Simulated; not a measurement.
# What a change does: single-point calculation on GaN

System: GaN (4 atoms in the cell).
Method of run 1: DFT, PBE, plane waves, PAW, no spin polarisation.

The structure derives from a Materials Project entry. Text and figures count atoms from 1; the logs count them from 0 in places.

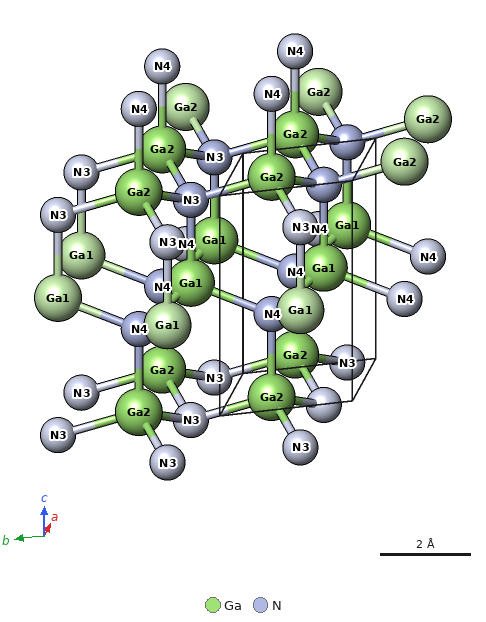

Figure 1. The structure (ball-and-stick view of the cell of the calculation, repeated 2 × 2 × 1, seen at an oblique angle; neighbours outside the cell are drawn fainter; atoms are numbered from 1 in the order of the input).

## Input file, run 1
```yaml
crystal:
  lattice:
    - [3.1733034704, 0.0, 0.0]
    - [-1.5866517352, 2.7481614193, 0.0]
    - [0.0, 0.0, 5.1699048988]
  atoms:
    - { symbol: Ga, position: [0.6666666667, 0.3333333333, 0.4991927542] }
    - { symbol: Ga, position: [0.3333333333, 0.6666666667, 0.9991927542] }
    - { symbol: "N", position: [0.6666666667, 0.3333333333, 0.8758072458] }
    - { symbol: "N", position: [0.3333333333, 0.6666666667, 0.3758072458] }
basis:
  ecutwfc: 420
kpoints:
  mp_grid: { grid: [12, 12, 6] }
hamiltonian:
  xc: pbe
scf:
  occupations: { method: gaussian, width: 0.02 }
  algorithm: direct_min
output:
  forces: true
  eigenvalues: true
  stress: true
```

Command:
```bash
dft run input.yaml --threads 1 --pin off --max-ram 2560MiB --backend cpu --events-out ev --progress --plain --runs-dir out
```

Hardware: 1 thread of Arm Neoverse V2, 24 GiB of memory available, shared host.

## Output, shortened to warnings, some set-up lines, iterations and results (run 1)
```
Basis set: ecut = 420 eV, 893 PW (Γ), exchange–correlation on 48×48×72 points (8 copies of the dense FFT grid, shifted against one another)
Symmetry: 12 space group operations
k-points: 76 of 864 (time reversal used)
Initial density: superposition of atomic densities (neutral atoms: chi_scale 0, normalization atom), corrected by the library's trained network
[...]
SCF iter   1: F=—  HF=-8335.789694 eV  |F-HF|=—  |Δ(HF+E_count)|=         —  Δρ=8.75e-4  dr2=1.35e-4  ethr=1.77e-3  ⟨swp⟩=7.4  Hψ=7560  notcnv=0
SCF iter   2: F=—  HF=-8335.790666 eV  |F-HF|=—  |Δ(HF+E_count)|=   9.72e-4  Δρ=5.44e-4  dr2=4.63e-5  ethr=3.74e-7  ⟨swp⟩=5.7  Hψ=6901  notcnv=0  defer=64
SCF iter   3: F=—  HF=-8335.790653 eV  |F-HF|=—  |Δ(HF+E_count)|=   1.23e-5  Δρ=1.13e-4  dr2=3.41e-6  ethr=9.17e-9  ⟨swp⟩=3.2  Hψ=7465  notcnv=0  defer=1
SCF iter   4: F=-8335.790651 eV  HF=-8335.790651 eV  |F-HF|=3.51e-9  |Δ(HF+E_count)|=   2.40e-6  Δρ=3.83e-6  dr2=5.62e-9  ethr=9.17e-9  ⟨swp⟩=2.0  Hψ=3046  notcnv=0  defer=1
SCF 1 converged in 4 iterations: F = -8335.790651 eV  dr2 = 5.62e-9
  Residual-converged pass: ⟨swp⟩=3.8  Hψ=4496  notcnv=0  max |occ|·‖R‖ = 6.6e-6 eV (tolerance 6.7e-6 eV)  dr2=7.92e-9  dr2_onsite=1.37e-9  max |Δocc| = 0.0e0
SCF converged after 4 iterations
Stability not checked: this state was not tested for a lower state beside it, because a direct minimisation reached the state, and no test of it is asked (direct_minimisation; see scf.lower_state_search)
Free energy (F): -8335.790651 eV
Harris-Foulkes:  -8335.790651 eV  (|F-HF|=3.51e-9)
Internal energy: -8335.790651 eV  (E = F + TS)
E sigma→0 (E₀):  -8335.790651 eV
Fermi energy:    10.895114 eV
--- Per-component energies (eV) ---
  E_band       = -3.623255
  E_kinetic    = 495.692938
  E_local      = -3883.470678  (includes V_loc(G=0)·N_el)
  E_nonlocal   = 948.918896
  E_hartree    = 1789.424941
  E_xc         = -258.087474
  E_vxc        = -268.936753  (∫ρ·V_xc dr)
  E_paw        = -4240.736656  (= ΣΔE_a)
  E_vpaw       = -874.681986  (= ΣTr[D̂ρ^β])
  E_aug_tail   = 0.000065  (compensation charges beyond the density's cutoff)
  E_ewald      = -3187.532685
  E_smearing   = -0.000000  (= −TS)
  E_closure    = 0.000000  (closes the sum)
  Σ components = -8335.790651   (vs F -8335.790651, Δ=0.00e0)
--- Forces (eV/Å), atoms counted from 1 ---
  atom   1  Ga     0.00000000     0.00000000     0.00127868
  atom   2  Ga    -0.00000000    -0.00000000     0.00127868
  atom   3  N     -0.00000000     0.00000000    -0.00133598
  atom   4  N      0.00000000    -0.00000000    -0.00133598
  max |Σ_I F_I| component: 1.15e-4 eV/Å
--- Stress (GPa, compression-positive) ---
        8.004785       0.000000       0.000000
        0.000000       8.004785       0.000000
        0.000000       0.000000       7.995913
  P = ⅓ Tr σ = 8.0018 GPa (80.018 kbar)
```

The input of run 2 differs as follows (lines with − go, lines with + come):
```diff
+  band_path: { path: [VBM, CBM], npoints: 2 }
-  algorithm: direct_min
+checkpoint:
+  read: start.run
+  write: ck
+  compress: false
+  write_wavefunctions: false
+  write_every: 100000
```

Predict how the results change.

Both reach the same energy, so the change doesn't alter the result.

## Output, shortened to warnings, some set-up lines, iterations and results (run 2)
```
Basis set: ecut = 420 eV, 893 PW (Γ), exchange–correlation on 48×48×72 points (8 copies of the dense FFT grid, shifted against one another)
Symmetry: 12 space group operations
k-points: 76 of 864 (time reversal used)
Initial density: read from a saved state, or passed on in memory by an earlier SCF of this step, an earlier step, the calling program or the single point that the run made first
[...]
SCF iter   1: F=—  HF=-8335.790651 eV  |F-HF|=—  |Δ(HF+E_count)|=         —  Δρ=4.05e-7  dr2=8.41e-11  ethr=2.10e-8  ⟨swp⟩=3.0  Hψ=11906  notcnv=0
SCF iter   2: F=-8335.790651 eV  HF=-8335.790651 eV  |F-HF|=2.91e-11  |Δ(HF+E_count)|=  7.71e-10  Δρ=2.45e-7  dr2=2.42e-11  ethr=1.00e-12  ⟨swp⟩=5.0  Hψ=5685  notcnv=0
SCF 1 converged in 2 iterations: F = -8335.790651 eV  dr2 = 2.42e-11
NSCF: frozen V_eff on 28 k-points
NSCF: frozen V_eff on 28 k-points
NSCF: frozen V_eff on 21 k-points
NSCF: frozen V_eff on 3 k-points
NSCF: frozen V_eff on 3 k-points
NSCF: frozen V_eff on 3 k-points
NSCF: frozen V_eff on 3 k-points
NSCF: frozen V_eff on 3 k-points
NSCF: frozen V_eff on 3 k-points
SCF converged after 2 iterations
Free energy (F): -8335.790651 eV
Harris-Foulkes:  -8335.790651 eV  (|F-HF|=2.91e-11)
Internal energy: -8335.790651 eV  (E = F + TS)
E sigma→0 (E₀):  -8335.790651 eV
Fermi energy:    10.895093 eV
--- Per-component energies (eV) ---
  E_band       = -3.625952
  E_kinetic    = 495.692640
  E_local      = -3883.472387  (includes V_loc(G=0)·N_el)
  E_nonlocal   = 948.919042
  E_hartree    = 1789.426603
  E_xc         = -258.087337
  E_vxc        = -268.936568  (∫ρ·V_xc dr)
  E_paw        = -4240.736591  (= ΣΔE_a)
  E_vpaw       = -874.681988  (= ΣTr[D̂ρ^β])
  E_aug_tail   = 0.000065  (compensation charges beyond the density's cutoff)
  E_ewald      = -3187.532685
  E_smearing   = -0.000000  (= −TS)
  E_closure    = -0.000000  (closes the sum)
  Σ components = -8335.790651   (vs F -8335.790651, Δ=0.00e0)
--- Forces (eV/Å), atoms counted from 1 ---
  atom   1  Ga     0.00000000     0.00000000     0.00135037
  atom   2  Ga    -0.00000000    -0.00000000     0.00135037
  atom   3  N     -0.00000000     0.00000000    -0.00135080
  atom   4  N      0.00000000    -0.00000000    -0.00135080
  max |Σ_I F_I| component: 8.66e-7 eV/Å
--- Stress (GPa, compression-positive) ---
        8.004836      -0.000000       0.000000
        0.000000       8.004836       0.000000
        0.000000       0.000000       7.995742
  P = ⅓ Tr σ = 8.0018 GPa (80.018 kbar)
```

## The two runs side by side

```csv
quantity,run 1,run 2
outcome,converged,converged
free energy per atom (eV),−2083.9477,−2083.9477
gap on the mesh (eV),1.99,1.99
pressure (GPa),8.00,8.00
largest force (eV/Å),0.001,0.001
irreducible k-points,76,76
plane waves at Γ,893,893
wall time (shared host),11 s,7.7 s
```

For both runs: The cell is under a pressure of 8.0 GPa at this level, so it is not at its volume of zero pressure.
